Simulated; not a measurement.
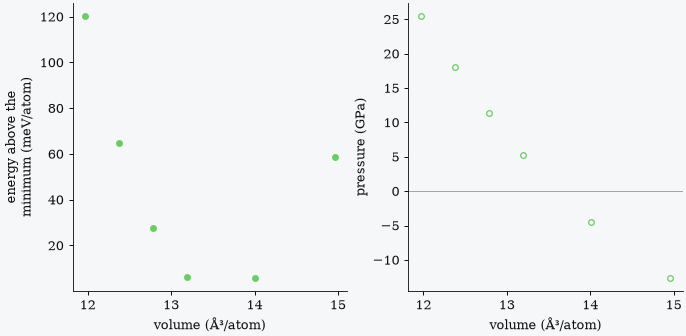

The plot gives the computed energy above the minimum and pressure against volume for SnO₂, space group I4_1/amd (No. 141).

Cell as given: a = 5.833 Å, b = 5.833 Å, c = 5.833 Å, α = 139.91°, β = 139.91°, γ = 57.99°; 6 atoms.

Calculation: third-order Birch-Murnaghan fit to density functional energies at scaled volumes of the given relaxed cell, shape and atoms relaxed at each volume (as far as symmetry leaves them free); energies count from the fitted minimum; plane waves with PAW datasets, Γ-centred k mesh. Level: r2SCAN, no spin polarisation.

- wave cutoff: 500 eV
- k mesh: 10×10×10
- occupations: Gaussian
- smearing width: 0.02 eV

The points at volume 13.599 Å³/atom and 14.415 Å³/atom are left out of the plot. What values does the calculation give there?

| volume (Å³/atom) | energy above the minimum (meV/atom) | pressure (GPa) |
| --- | --- | --- |
| 13.599 | −0.2 | 0.01 |
| 14.415 | 22.5 | −8.44 |

Timing: 8 of the runs behind this (inputs of 6 atoms) took 55 to 86 s of wall time each (median 70 s), on one thread of Intel Xeon 6975P-C (Granite Rapids). The hosts were shared, so the times are rough. The program was a development build.
